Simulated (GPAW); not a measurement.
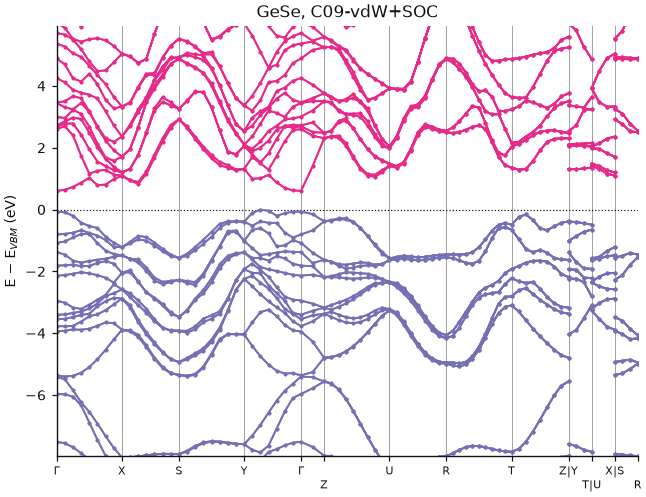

Band structure. Energies are counted from the top of the valence band.

System: GeSe, space group Pnma (No. 62), 8 atoms in the cell; a = 10.79 Å, b = 3.82 Å, c = 4.38 Å, α = 90.00°, β = 90.00°, γ = 90.00°.

Computed with GPAW 26.7.0: C09-vdW, GPAW PAW data sets (gpaw-data 1.2.1), spin-orbit coupling, no magnetisation, 2×4×4 k mesh, 600 eV cutoff.

Read off the fundamental gap and say whether it is direct.

Answer. The bands leave a gap. The gap along this path is 0.61 eV and indirect, from the valence-band top between Y and Γ to the conduction-band bottom at Γ; the smallest direct gap is 0.67 eV, at Γ. At Γ the top valence band lies only 0.07 eV lower.

What are the direct gaps at S, Y and T?

Answer. The direct gaps are 4.48 eV at S, 1.71 eV at Y and 1.84 eV at T.

The k mesh is coarse. Spin-orbit coupling was added after a scalar SCF, so levels and gaps hold it while energy, forces, pressure and moments don't. This program's spin-orbit splittings come out too wide for heavy elements. The PAW data sets were made with another functional. LDA, GGA and most meta-GGA functionals understate gaps. In reduced coordinates of the cell that was run, X is (0, 0.5, 0), S is (0, 0.5, 0.5), Y is (0, 0, 0.5), Z is (0.5, 0, 0), U is (0.5, 0.5, 0), R is (0.5, 0.5, 0.5) and T is (0.5, 0, 0.5).

The C09-vdW band structure behind this (8 atoms in its input) took 4.5 min of wall time on one thread of Intel Xeon 6975P-C (Granite Rapids). The host was shared with other jobs.
